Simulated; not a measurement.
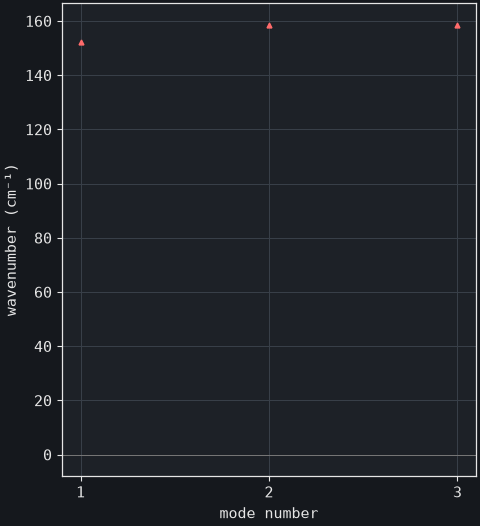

The figure shows the zone-centre optical phonon frequencies (the three acoustic modes are left out).

Computed with an electronic-structure code: harmonic phonon frequencies at the zone centre with atoms at rest in the given cell, without the long-range term of polar modes, the three translations left out, imaginary frequencies are negative; plane waves with PAW datasets, Γ-centred k mesh. Level: LDA, no spin polarisation.

### For which of these solids was it computed?
A. ZnPt, P4/mmm (No. 123), 13.3 Å³/atom
B. B₂O₃, Cmc2_1 (No. 36), 7.3 Å³/atom
C. MnIr, P4/mmm (No. 123), 12.3 Å³/atom

C, MnIr: modes from 152.2 to 158.6 cm⁻¹. The others give: ZnPt, modes from 172.7 to 223.3 cm⁻¹; B₂O₃, modes from 284.8 to 1267.1 cm⁻¹.

For MnIr, limits of the calculation: metal sensitive to the k mesh; no spin polarisation, a magnetic state may lie lower.

For ZnPt, limits of the calculation: metal sensitive to the k mesh.

Cost: 3 timed runs behind this (LDA phonon) took 1.7 to 6 min of wall time each, on 1 to 2 threads of various AMD EPYC, Arm Neoverse and Intel Xeon processors. The hosts were shared, so the times are rough. The program was a development build.
